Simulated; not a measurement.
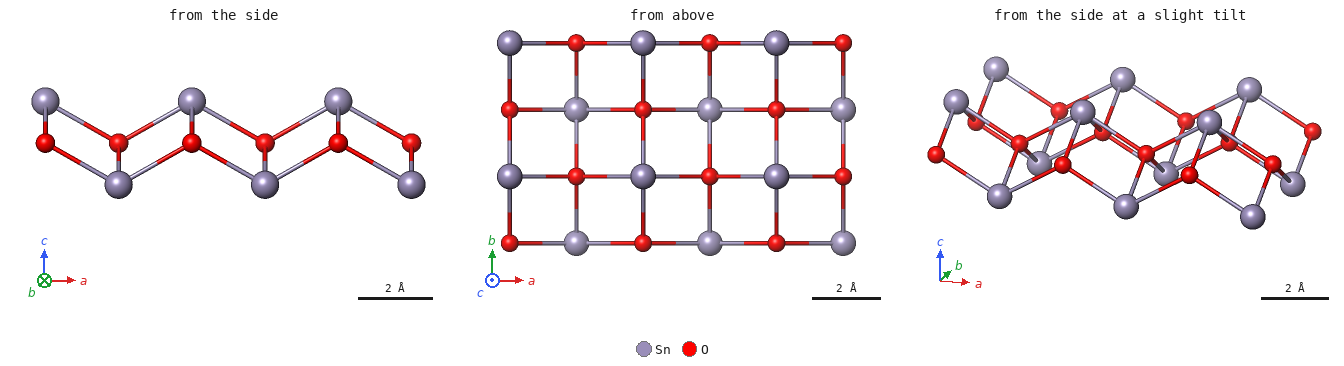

A ball-and-stick picture of a periodic sheet, seen from the side, from above and from the side at a slight tilt. The surface normal points up in side views; the vacuum is left out. 3×2 cells are drawn in the plane, with atoms at the edges repeated.

The cell holds 2 Sn, 2 O.

Question: What do the upper and lower surfaces expose?

Answer: The top face ends in Sn, the bottom face in Sn. The two faces are alike.

Question: What is the slab's thickness, atom centre to atom centre?

Answer: About 2.3 Å from the lowest to the highest atom.

Question: State the number of planes and their content from above.

Answer: Three planes: Sn / O / Sn.

Question: Give the coordination of the atoms.

Answer: The Sn atoms are each bonded to four O at about 2.3 Å. Around each O lie four Sn in a distorted tetrahedral arrangement at about 2.3 Å. The contacts within bonding distance build SnO layers parallel to the surface.

It goes back to a structure based on an entry of the Materials Project, from which a slab or single sheet was cut. The cell was then strained or its atoms displaced on purpose. The atoms were relaxed in a fixed cell with the program, DFT PBE+D3(BJ), scalar-relativistic, plane waves, PAW.

Cost: the PBE+D3(BJ) relaxation behind this (4 atoms in its input) took 46 s on 2 threads of Arm Neoverse N1, with a peak memory of 0.66 GiB. Command: `dft run input.yaml --threads 2 --pin off --max-ram 5120MiB --backend cpu --events-out ev --progress --plain --runs-dir out`. The host was shared, so the time is rough. The program was a development build.
